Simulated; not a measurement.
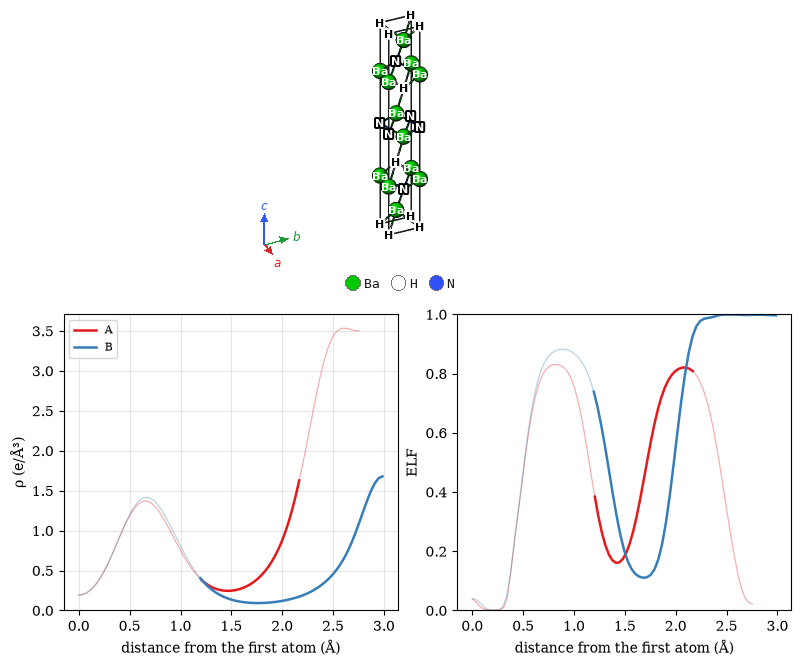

Figure. Ba2HN. Valence pseudo-density and ELF along straight lines between neighbouring atoms. Thin, pale parts lie inside the atomic spheres. The structure is drawn too.

Space group R-3m; changed on purpose from its base cell (zz strain of -2 %, PAW files).

All numbers below come from an electronic-structure code, DFT, PBEsol, PAW with the program's default frozen-core files, scalar-relativistic.

Core electrons are frozen (PAW), and the valence fields are smoothed inside the atomic spheres.

```
CELL_PARAMETERS angstrom
4.02600 0.00000 0.00000
-2.01300 3.48662 0.00000
0.00000 0.00000 20.08314
ATOMIC_POSITIONS crystal
Ba 0.00000 0.00000 0.24004
Ba 0.66667 0.33333 0.57337
Ba 0.33333 0.66667 0.90671
Ba 0.66667 0.33333 0.09329
Ba 0.33333 0.66667 0.42663
Ba 0.00000 0.00000 0.75996
H 0.00000 0.00000 0.00000
H 0.66667 0.33333 0.33333
H 0.33333 0.66667 0.66667
N 0.33333 0.66667 0.16667
N 0.00000 0.00000 0.50000
N 0.66667 0.33333 0.83333
```

Question: Which curve belongs to which contact (Ba–H and Ba–N)? The first atom named is at distance zero.

Answer: Curve A: Ba–N (2.75 Å): the density is about 0.26 e/Å³ at the midpoint; the ELF is about 0.15 at the midpoint (a largely ionic contact). Curve B: Ba–H (2.99 Å): ρ is about 0.14 e/Å³ halfway; the ELF climbs to about 1 towards the hydrogen.

Run time: the run behind this (4 atoms in its input) needed 15 s (wall time) on one thread of Arm Neoverse V1, with a peak memory of 0.47 GiB. Launch command: `dft run input.yaml --threads 1 --pin off --max-ram 4096MiB --backend cpu --events-out ev --progress --plain --runs-dir out`. The host was shared, so the time is rough. The program was a development build.
